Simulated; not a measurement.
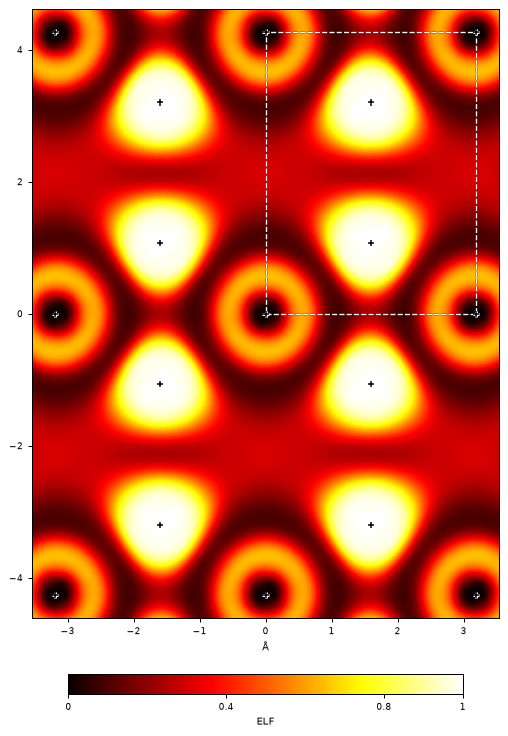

The ELF on a plane through atoms (crosses mark nuclei in the plane).

Theory: DFT LDA, scalar-relativistic, plane waves, PAW.

Candidates:
A. AlNi (slab), a = 2.89 Å, b = 4.08 Å, c = 32.33 Å, α = 90.00°, β = 90.00°, γ = 90.00°. Computed without spin polarisation.
B. TiH₂, a = 3.19 Å, b = 3.19 Å, c = 4.27 Å, α = 90.00°, β = 90.00°, γ = 90.00°. Space group I4/mmm; computed pressure about −9 GPa in this cell; computed without spin polarisation.

> Which system is this?

Candidate B: TiH₂ on the (010) plane of the conventional cell, which holds Ti and H. Ti–H (1.92 Å): the ELF climbs to about 1 towards the hydrogen.

Timing: of two timed runs behind this (inputs of 3 to 18 atoms), the shorter took 5.3 s of wall time and the longer 7.9 min, on 4 to 8 threads of Arm Neoverse V1. The hosts were shared, and the program was a development build.
